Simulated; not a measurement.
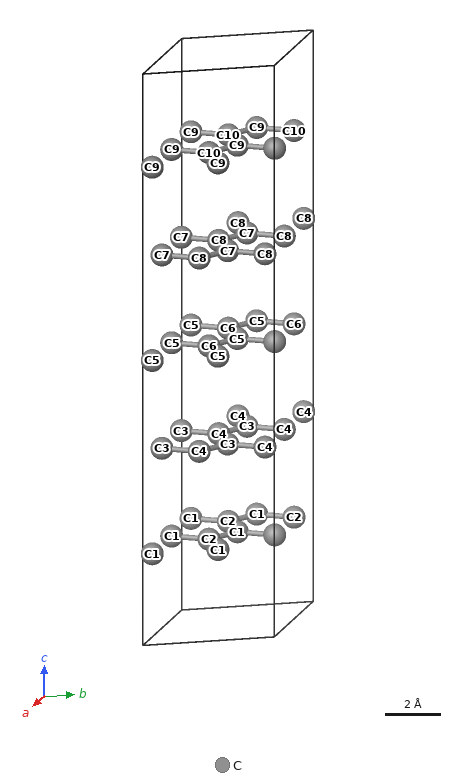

The structure as given in the input (ball-and-stick view of the 2 × 2 repeat of the cell, with the vacuum cut short, seen slightly off an axis; atoms are numbered from 1 in the order of the input). Near neighbours in the crystal (not all of them lie inside the picture): C has 3 C at 1.42 Å.

C: single-point calculation

The run: single-point calculation of C (slab, 10 atoms in the cell). Method and program: DFT PBEsol, scalar-relativistic, plane waves, PAW, no spin polarisation.

The structure derives from a Materials Project entry. It belongs to a series of runs on one base structure; here: (0 0 1) slab cut from the bulk. Figures and captions count atoms from 1; the log counts them from 0 in places.

## What the program printed
```
Engine: dft, x86_64-unknown-linux-gnu
Pseudopotentials: kind: paw
Pseudopotential: C, paw, valence charge 4, recommended cutoff 420 eV (normal), C.paw
Functional definition: PBEsol
  exchange = pbesol_x
  correlation = pbesol_c
Crystal: 10 atoms, lattice volume = 155.229 Å³
Basis set: ecut = 420 eV, 2937 PW (Γ), exchange–correlation on 36×36×400 points (8 copies of the dense FFT grid, shifted against one another)
Bands: 30, of which v1, the nominal top of the filled ones, is band 20 counted from 1 (19 counted from 0)
Symmetry: 4 space group operations
k-points: 64 of 225
Non-local potential: C, projectors of the file, l = 0: 2, l = 1: 2, l = 2: 1
PAW form: soft (Blöchl's): semilocal exchange-correlation on the pseudo side does not see the compensation charge
PAW frozen core: C, regenerated for the run's functional, and the local potential with it (the file was generated under x = pbe(κ = 0.804, μ = 0.2195149727645171), c = pbe(β = 0.06672455060314922))
PAW one-centre angular grid: C, 110 points (default); XC on 64 Gauss nodes
Initial density: superposition of atomic densities (neutral atoms: chi_scale 0, normalization atom), corrected by the library's trained network
Initial wavefunctions: pseudopotential atomic-orbital guess
Functional: x = pbesol(κ = 0.804, μ = 0.12345679012345678), c = pbesol(β = 0.046)
SCF iter   1: F=—  HF=-2466.887711 eV  |F-HF|=—  |Δ(HF+E_count)|=         —  Δρ=2.97e-3  dr2=8.14e-3  ethr=1.77e-3  p=-0.000 e·Å  D=-1.88e-7 V/Å  ΔV_dip=0.00 eV  dr2_dipole=3.42e-9  V_vac-E_F(+/−)=4.32/4.32 eV  ⟨swp⟩=12.2  Hψ=11826  notcnv=0  defer=17
efield: sawtooth ramp at fractional position 0.9800 (placed from the atoms, in the widest stretch of the axis that holds none; the zero of the levels goes with the place), width 0.0400; the density the first Hamiltonian is built on has a dipole p = -0.000 e·Å; the dipole correction subtracts the counter field D = -1.88e-7 V/Å, which shifts the + side's vacuum level by +0.00 eV against the − side's; the planar-averaged density in the ramp window peaks in size at 5.7e-5 e/Å³
preconditioner: auto → LDOS  [metal: Δε(μ)=0.074 eV  Ē_g=15.220 eV  σ=0.100 eV  W_gap=0.36  n_scr=20 (ndim 8)  ℏωp=18.8 eV  f_vac=0.390  D(μ)=0.38/eV (n_scr^D=6)  β→1.0]
SCF iter   2: F=—  HF=-2466.891293 eV  |F-HF|=—  |Δ(HF+E_count)|=   3.58e-3  Δρ=6.83e-4  dr2=1.52e-3  ethr=2.03e-5  p=0.000 e·Å  D=4.80e-6 V/Å  ΔV_dip=-0.00 eV  dr2_dipole=3.50e-9  V_vac-E_F(+/−)=4.30/4.30 eV  ⟨swp⟩=2.7  Hψ=4010  notcnv=0  defer=164
SCF iter   3: F=—  HF=-2466.891080 eV  |F-HF|=—  |Δ(HF+E_count)|=   2.12e-4  Δρ=3.47e-4  dr2=8.28e-4  ethr=3.79e-6  p=0.000 e·Å  D=1.05e-6 V/Å  ΔV_dip=-0.00 eV  dr2_dipole=4.82e-10  V_vac-E_F(+/−)=4.34/4.34 eV  ⟨swp⟩=2.2  Hψ=2978  notcnv=0  defer=164
SCF iter   4: F=—  HF=-2466.890883 eV  |F-HF|=—  |Δ(HF+E_count)|=   1.97e-4  Δρ=8.97e-5  dr2=4.33e-5  ethr=2.07e-6  p=0.000 e·Å  D=1.09e-6 V/Å  ΔV_dip=-0.00 eV  dr2_dipole=1.06e-10  V_vac-E_F(+/−)=4.32/4.32 eV  ⟨swp⟩=2.2  Hψ=2284  notcnv=0  defer=164
SCF iter   5: F=—  HF=-2466.890848 eV  |F-HF|=—  |Δ(HF+E_count)|=   3.46e-5  Δρ=1.39e-5  dr2=1.16e-6  ethr=1.08e-7  p=0.000 e·Å  D=3.21e-8 V/Å  ΔV_dip=-0.00 eV  dr2_dipole=4.84e-12  V_vac-E_F(+/−)=4.32/4.32 eV  ⟨swp⟩=2.1  Hψ=2487  notcnv=0  defer=164
SCF iter   6: F=-2466.890848 eV  HF=-2466.890848 eV  |F-HF|=1.59e-8  |Δ(HF+E_count)|=   1.23e-8  Δρ=2.82e-6  dr2=3.32e-8  ethr=2.50e-10  p=0.000 e·Å  D=2.08e-7 V/Å  ΔV_dip=-0.00 eV  dr2_dipole=5.33e-13  V_vac-E_F(+/−)=4.32/4.32 eV  ⟨swp⟩=39.5  Hψ=21604  notcnv=0
SCF 1 converged in 6 iterations: F = -2466.890848 eV  dr2 = 3.32e-8
  greatest PAW one-centre occupation: 0.672 electrons in one spin orbital (limit 2), on the C atom at site 5 (counted from 0), in its partial waves of l = 0
WARN: The output density's exchange-correlation potential varies sharply where the density is thin. Do not read a vacuum level from v_tot or v_xc, or from such a field of the output density. On a cell that repeats whose density bears no net charge and no dipole along the vacuum's axis use v_es (v_loc + v_h of the components); under efield.dipole_correction with no amplitude use v_es + v_field, which holds any external_charges[].barrier, or the levels of the report's work_function block, which leave it out; under a non-zero efield.amplitude the vacuum is tilted and has no level; on a cell that repeats and bears such a dipole with no correction it is tilted too, and efield.dipole_correction with no amplitude gives each side of its ramp a level where efield: is served; in a cell that repeats whose density bears a net charge (total_charge, or a fill off its count) it is curved and has none; of a slab under crystal.periodic whose density bears no net charge use v_es, which has a level on each side, short of where the two are joined; of another it falls or rises all the way out and has none; of a slab beside external_charges read slab_vacuum_level instead, which it has where they leave it neutral. The grid or the basis barely resolves most such structure, and the values can differ between equally converged runs; as a rule a tighter scf.convergence.dr2_threshold does not remove it. Where the density itself ripples (under the LDA too) a higher basis.ecutwfc lessens it. The files hold the spikes' plane waves up to the density's cutoff. Files: v_tot_of_output_density and the like, and their columns of v_z.tsv (output.write_potential); v_xc_of_output_density and the like, and their columns of v_comp_z.tsv (output.write_potential_components). Measured: with its Gaussian average of σ = 0.25 Å subtracted twice, the exchange-correlation potential is over 0.1 eV at 270 of the grid points where the equally averaged density (valence and model cores) is under 1e-3 e/Å³, and 0.255 eV at the most among them, at an averaged density of 5.6e-8 e/Å³. The input density's (outcome.potential() and, of a run that writes arrays, v_tot and v_xc) is over 0.1 eV, so measured, at 38 points of its own thin density, 0.197 eV at the most. See output.write_potential in the manual, Limitations
SCF converged after 6 iterations
Free energy (F): -2466.890848 eV
Harris-Foulkes:  -2466.890848 eV  (|F-HF|=1.59e-8)
Internal energy: -2466.888917 eV  (E = F + TS)
E sigma→0 (E₀):  -2466.889882 eV
Entropy (-TS):   -0.001932 eV (-0.193 meV/atom)
Fermi energy:    2.076661 eV
Dipole field:    D = -0.000001 V/Å  (p = -0.000001 e·Å, saw-weighted, corrected)
Work function:   Φ+ = 4.3183 eV   Φ− = 4.3182 eV
Levels:          The Fermi level and band energies are counted from a zero that moves with the ramp; work functions are not
--- Per-component energies (eV) ---
  E_band       = -282.917729
  E_kinetic    = 908.130915
  E_local      = -22886.766820  (includes V_loc(G=0)·N_el)
  E_nonlocal   = 274.180171
  E_hartree    = 11041.173865
  E_xc         = -475.797995
  E_vxc        = -591.299935  (∫ρ·V_xc dr)
  E_paw        = -954.814246  (= ΣΔE_a)
  E_vpaw       = -69.523154  (= ΣTr[D̂ρ^β])
  E_aug_tail   = 0.000084  (compensation charges beyond the density's cutoff)
  E_efield     = 0.000000  (sawtooth field / dipole correction)
  E_vefield    = -0.000000  (∫n·V_field dr)
  E_ewald      = 9626.794106
  E_core_change = 0.211005  (= ΣΔE_core)
  E_smearing   = -0.001932  (= −TS)
  E_closure    = 0.000000  (closes the sum)
  Σ components = -2466.890848   (vs F -2466.890848, Δ=0.00e0)
--- Forces (eV/Å), atoms counted from 1 ---
  atom   1  C      0.00000000     0.00189875     0.00038558
  atom   2  C      0.00000000    -0.00189875     0.00038558
  atom   3  C      0.00000000     0.00065163    -0.00087667
  atom   4  C      0.00000000    -0.00065163    -0.00087667
  atom   5  C      0.00000000     0.00047457    -0.00000093
  atom   6  C      0.00000000    -0.00047457    -0.00000093
  atom   7  C      0.00000000     0.00065188     0.00087857
  atom   8  C      0.00000000    -0.00065188     0.00087857
  atom   9  C      0.00000000     0.00189943    -0.00038584
  atom  10  C      0.00000000    -0.00189943    -0.00038584
  max |Σ_I F_I| component: 1.42e-6 eV/Å
--- Stress (GPa, compression-positive) ---
        0.004068       0.000000       0.000000
        0.000000       0.013142       0.000000
        0.000000       0.000000       0.000729
  P = ⅓ Tr σ = 0.0060 GPa (0.060 kbar)
--- Band table (eV; the first three rows and the last of 64) ---
  k-point 0: bands = ["-17.5265", "-17.5016", "-17.4650", "-17.4258", "-17.3954", "-6.1499", "-5.9412", "-5.6397", "-5.3162", "-5.0628", "-0.9228", "-0.9223", "-0.9173", "-0.9168", "-0.9168", "-0.9122", "-0.9115", "-0.9097", "-0.9084", "-0.9083", "5.4973", "5.6729", "6.1243", "6.9526", "6.9940", "8.3758", "8.3932", "9.9092", "10.2537", "10.4231"]
  k-point 1: bands = ["-17.4205", "-17.3958", "-17.3595", "-17.3205", "-17.2904", "-6.0209", "-5.8131", "-5.5127", "-5.1907", "-4.9386", "-1.3431", "-1.3428", "-1.3381", "-1.3349", "-1.3323", "-1.1493", "-1.1485", "-1.1435", "-1.1382", "-1.1341", "5.6357", "5.8136", "6.2623", "7.0952", "7.1280", "8.5040", "8.5317", "10.0245", "10.3750", "10.4905"]
  k-point 2: bands = ["-17.1032", "-17.0790", "-17.0435", "-17.0054", "-16.9758", "-5.6359", "-5.4306", "-5.1341", "-4.8166", "-4.5682", "-2.4777", "-2.4765", "-2.4713", "-2.4650", "-2.4597", "-1.7228", "-1.7218", "-1.7167", "-1.7110", "-1.7063", "6.0509", "6.2354", "6.6764", "7.5231", "7.5295", "8.8864", "8.9457", "10.3336", "10.4591", "10.5134"]
  k-point 63: bands = ["-13.7084", "-13.6904", "-13.6634", "-13.6340", "-13.6110", "-8.1413", "-8.1316", "-8.1157", "-8.0975", "-8.0831", "-6.2579", "-6.2519", "-6.2410", "-6.2280", "-6.2175", "-1.6420", "-1.4807", "-1.2515", "-1.0110", "-0.8269", "5.2517", "5.3652", "5.5277", "5.6988", "5.8297", "10.5163", "10.7616", "11.1015", "11.6490", "12.0622"]
```

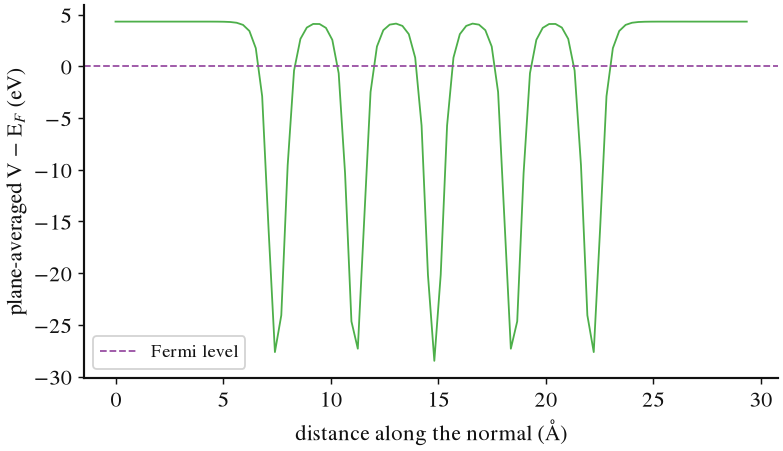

Plane average of the electrostatic potential energy of an electron across the cell, from the Fermi level. The vacuum level lies 4.32 eV above the Fermi level.

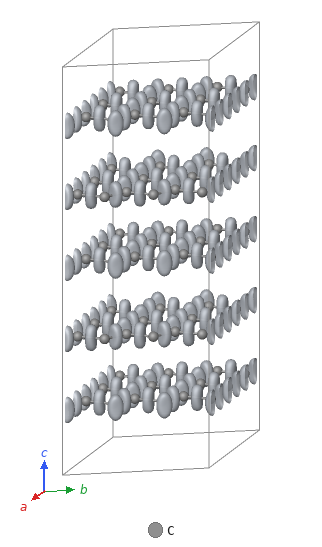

Isosurface of the ELF at 0.8 (grey), seen slightly off an axis. Core shells and regions of very low density are left out. Sticks mark near contacts. Counts are for one cell; the picture repeats the cell along the surface. Along the contacts the grid gives the following. C–C (1.42 Å): the ELF peaks at about 0.95 between the atoms, as expected for localised, shared-pair bonding. The fields are those of the smooth PAW valence density.

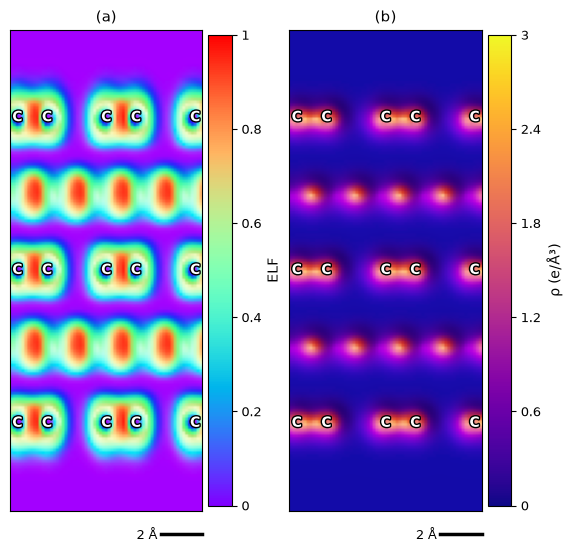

(a) electron localisation function; (b) valence charge density (pseudo) on the (110) plane of the calculation cell, a cut from vacuum to vacuum. Atoms in the plane: C. The density dies away to nearly zero in the vacuum.

This output came from the following input.

## The input
```yaml
crystal:
  lattice:
    - [2.459160785, 0.0, 0.0]
    - [-1.2295803925, 2.1291862897, 0.0]
    - [0.0, 0.0, 29.6464232427]
  atoms:
    - { symbol: C, position: [0.0833204452, 0.1666408905, 0.252981614] }
    - { symbol: C, position: [0.4166795548, 0.8333591095, 0.252981614] }
    - { symbol: C, position: [0.5833204452, 0.1666408905, 0.376489622] }
    - { symbol: C, position: [0.9166795548, 0.8333591095, 0.376489622] }
    - { symbol: C, position: [0.0833204452, 0.1666408905, 0.5] }
    - { symbol: C, position: [0.4166795548, 0.8333591095, 0.5] }
    - { symbol: C, position: [0.5833204452, 0.1666408905, 0.6235080081] }
    - { symbol: C, position: [0.9166795548, 0.8333591095, 0.6235080081] }
    - { symbol: C, position: [0.0833204452, 0.1666408905, 0.747018386] }
    - { symbol: C, position: [0.4166795548, 0.8333591095, 0.747018386] }
basis:
  ecutwfc: 420
kpoints:
  mp_grid: { grid: [15, 15, 1] }
hamiltonian:
  xc: pbesol
scf:
  occupations: { method: gaussian, width: 0.1 }
output:
  forces: true
  stress: true
  eigenvalues: true
  write_density: true
  write_potential: true
  elf: true
  volumetric_format: npy
efield:
  axis: 3
  dipole_correction: true
  ramp_width: 0.04
```

Command:
```bash
dft run input.yaml --threads 1 --pin off --max-ram 2560MiB --backend cpu --events-out ev --progress --plain --runs-dir out
```

## Summary

| quantity | value |
| --- | --- |
| outcome | converged |
| electrons treated | 40 |
| free energy | −2466.8908 eV |
| work function, top face | 4.32 eV |
| work function, bottom face | 4.32 eV |
| Fermi energy | 2.077 eV |
| gap on the k-point mesh | none (metallic) |
| work function (upper face) | 4.32 eV |
| largest force (length of the vector) | 0.002 eV/Å |
| hardware | 1 thread of Intel Xeon @ 2.70GHz, 189 GiB of memory available, shared host |
| wall time | 43 s |
| peak memory | 0.51 GiB |

## Notes

Warnings of the run: the exchange-correlation potential is rough where the density is thin.
